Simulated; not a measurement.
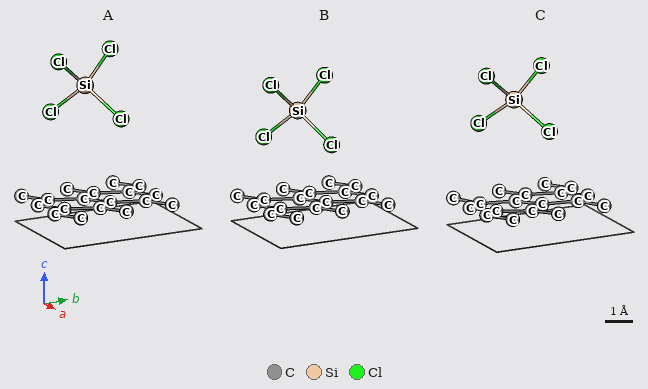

3 geometries from one constrained relaxation of a slab of composition SiC18Cl4 (cut from the R-3m phase), in shuffled order. The picture is a ball-and-stick view of the cell of the calculation, outlined in the plane, without the vacuum (origin shifted), seen slightly off an axis.

Case: 1 SiCl4 a cell, upright, over a top C site. The slab is the (0 0 1) face of C with SiCl4 on it. 1 atoms are held fixed.

All numbers below come from DFT PBE+D3(BJ), scalar-relativistic, plane waves, PAW. Set-up: plane-wave cutoff 420 eV; k-point mesh 3 × 3 × 1; occupations gaussian; smearing width 0.05 eV; no spin polarisation; dipole correction; atoms relaxed in a fixed cell; force threshold 0.04 eV/Å; at most 100 steps.

Put them in the order of the run, from the start to the converged end.

Answer. B, C, A. They are steps 0, 3, 9, at +1.665 eV per cell of the calculation, +0.161 eV per cell of the calculation relative to the last. After 8 accepted moves (9 points after the start) the energy has fallen by 1.665 eV per cell of the calculation. Largest force component: 2.7 eV/Å at the start, 0.013 eV/Å at the end. 1 step only repeated the SCF at the same geometry. The largest moves, 1.02 Å, are those of Cl atoms. Largest moves by element: Cl 1.02 Å, Si 0.98 Å, C 0.01 Å. The lattice vectors keep their values. Some distances before and after: C–Cl 2.430 → 3.418 Å, Cl–Si 2.030 → 2.037 Å, C–C 1.423 → 1.427 Å. Cost: 5.2 min on 2 threads of Arm Neoverse V1, with other jobs on the host, peak memory 1.3 GiB.

Limits of the set-up: the periodic images lie only 7.4 Å apart, so the values are limited by the cell's size.
